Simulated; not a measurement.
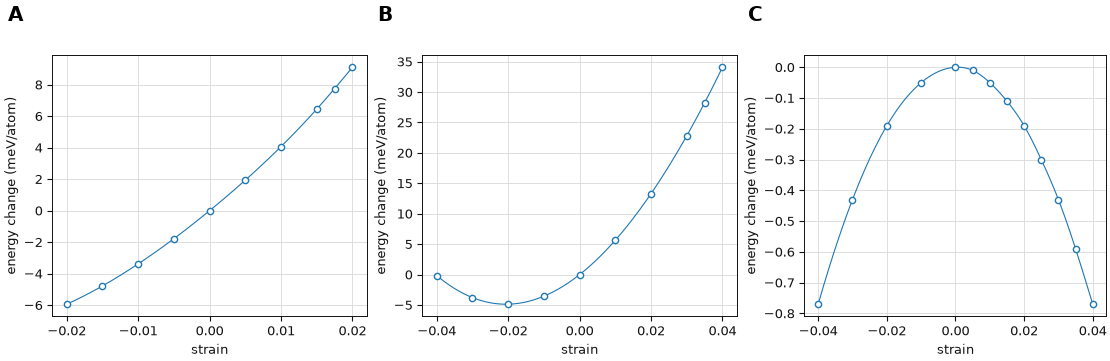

Each panel shows the energy change against strain for one of these solids: Al, Fm-3m (No. 225), 16.6 Å³/atom, strain pattern [0, 1, 0, 0, 0, 0]; AlAgS₂, P3m1 (No. 156), 18.1 Å³/atom, strain pattern [0, 0, 1, 0, 0, 0]; Ba, Cmmm (No. 65), 81.3 Å³/atom, strain pattern [0, 0, 0, 1, 0, 0].

Calculation: homogeneous strain of a crystal along one Voigt pattern with engineering shear, fractional coordinates fixed, by plane-wave density functional theory with PAW datasets, free energies less that of the undisturbed cell, pressure positive in compression; scalar-relativistic. Level: LDA, no spin polarisation.

### Which panel belongs to which solid?

A is Al (energy change from −5.94 meV/atom to 9.11 meV/atom); B is AlAgS₂ (energy change from −4.86 meV/atom to 34.09 meV/atom); C is Ba (energy change from −0.77 meV/atom to 0.00 meV/atom).

For Al, limits of the calculation: reference crystal is not relaxed.

For AlAgS₂, limits of the calculation: odd k mesh can miss points on the zone edge; reference crystal is not relaxed.

For Ba, limits of the calculation: reference crystal is not relaxed.

Time and hardware: 28 of the runs behind this (LDA single point) took 1.2 to 10 s of wall time each (median 9.4 s), on one thread (processor not recorded). The program was a development build.
